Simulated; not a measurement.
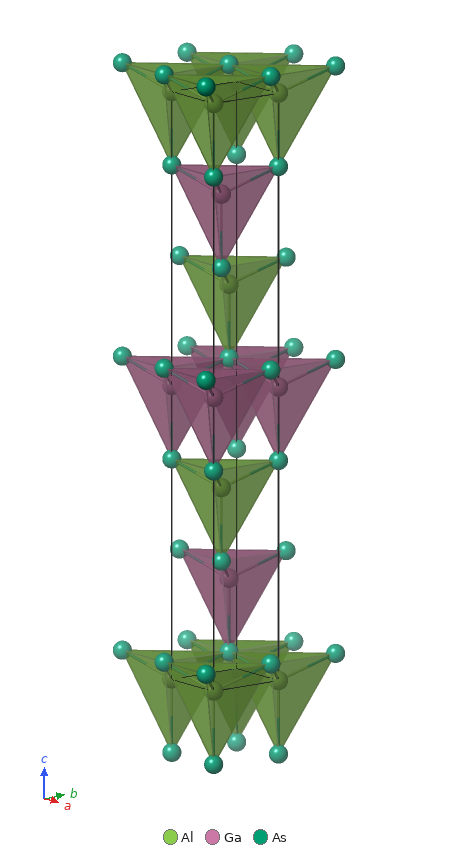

The structure above is drawn in polyhedral style and viewed slightly off an axis. The conventional unit cell is outlined; an atom on or near a face, edge or corner is repeated at each equivalent position. Some atoms of the next cells are drawn as well.

AlGaAs2, space group R3m (No. 160), a = 3.85 Å, b = 3.85 Å, c = 21.21 Å, α = 90.00°, β = 90.00°, γ = 120.00°.

The numbers come from an electronic-structure code, DFT r2SCAN, scalar-relativistic, plane waves, PAW, using plane waves up to 500 eV, k-points about 0.16 Å⁻¹ apart, Gaussian smearing of 0.05 eV, no spin polarisation.

### Classify it as metallic or gapped, with the value.

A semiconductor at this level, with a gap of 1.00 eV on the k-mesh (the true edges may lie between mesh points, so the gap can be somewhat smaller).

### Give the pressure and its sign.

The computed pressure is 2.0 GPa (compressed: it would expand). The stress isn't hydrostatic: its largest component is 8.8 GPa in size.

Starting structure: a structure listed in the Materials Project. The cell was then strained or its atoms displaced on purpose. It was run through an electronic-structure code as a DFT input.

At this level of theory the run's own cell isn't at rest (forces up to 0.7 eV/Å), so its distances can differ from those at equilibrium, the more so the softer the solid.

The r2SCAN single point behind this (4 atoms in its input) took 44 s of wall time on one thread of Intel Xeon 6975P-C (Granite Rapids), with a peak memory of 0.9 GiB. The command was `dft run input.yaml --threads 1 --pin off --max-ram 2560MiB --backend cpu --events-out ev --progress --plain --runs-dir out`. The host was shared, so the time is rough. The program was a development build.
